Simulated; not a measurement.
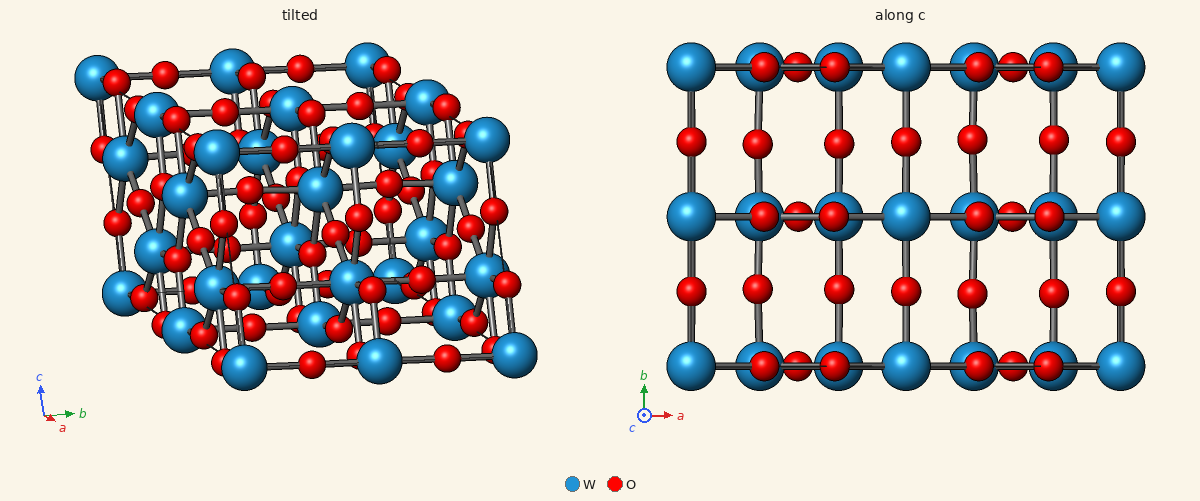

An orthographic ball-and-stick view of the structure, slightly off an axis and along the c axis. Thin lines show the conventional unit cell, with boundary atoms drawn in all their periodic places.

- Formula: W₃O₈.
- The structure has Cm (No. 8) symmetry and a base-centred monoclinic lattice.
- There are 44 atoms in the cell: 12 W, 32 O.
- Numbers of contacts at bonding distance: W 6 to 7 (mean 6.7) and O 2 to 3 (mean 2.5). Not all metal-metal contacts are counted.
- The bonds build a three-dimensional framework.

The model was built from a structure listed in the Materials Project. Earlier steps of the study, as a rule a relaxation of our own, may have changed the cell and positions, so they can lie some per cent off the listed ones. A calculation with the program used it as input.

At this level of theory the run's own cell isn't at rest (stretched, at -18 GPa and force components up to 1.8 eV/Å), so its distances can differ from those at equilibrium, the more so the softer the solid.

Time and hardware: the PBEsol single point behind this (22 atoms in its input) took 46 s of wall time on 4 threads of virtual AMD Turin (Zen 5), with a peak memory of 1.8 GiB. The host was shared, and the program was a development build.
